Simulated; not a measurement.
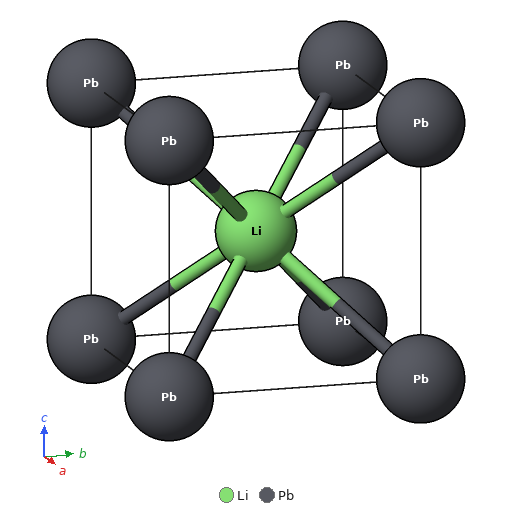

System: LiPb, space group Pm-3m (No. 221). The picture shows the conventional cell.

Starting cell:
```yaml
crystal:
  lattice:
    - [3.52200, 0.00000, 0.00000]
    - [0.00000, 3.52200, 0.00000]
    - [0.00000, 0.00000, 3.52200]
  atoms:
    - { symbol: Li, position: [0.50000, 0.50000, 0.50000] }
    - { symbol: Pb, position: [0.00000, 0.00000, 0.00000] }
```

Calculation: volume and cell lengths of one structure relaxed by several density functionals; plane waves with PAW datasets, Γ-centred k mesh. All runs: no spin polarisation.

| setting | value |
| --- | --- |
| occupations | Gaussian |
| smearing width | 0.1 eV |

The space group named is that of the starting cell.

What does the calculation give for the volume by functional? The cases: PBE; PBEsol; PBE+D3(BJ).

PBE+D3(BJ) gives 21.36 Å³/atom, PBEsol 21.74 Å³/atom and PBE 22.87 Å³/atom.

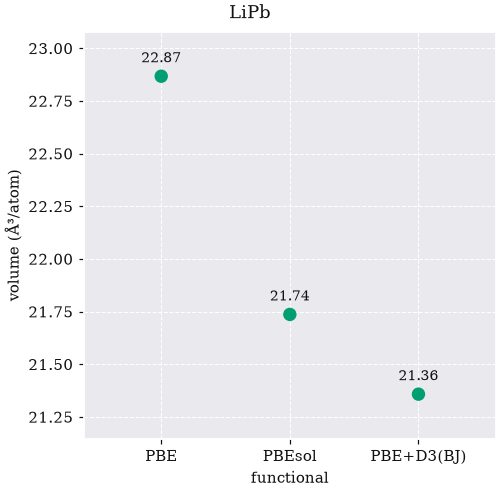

Time and hardware: 3 of the runs behind this (inputs of 2 atoms) took 3.5 to 16 s of wall time each, on 1 to 2 threads of Intel Xeon 6975P-C (Granite Rapids), where recorded. Some hosts were shared, so the times are rough. The program was a development build.
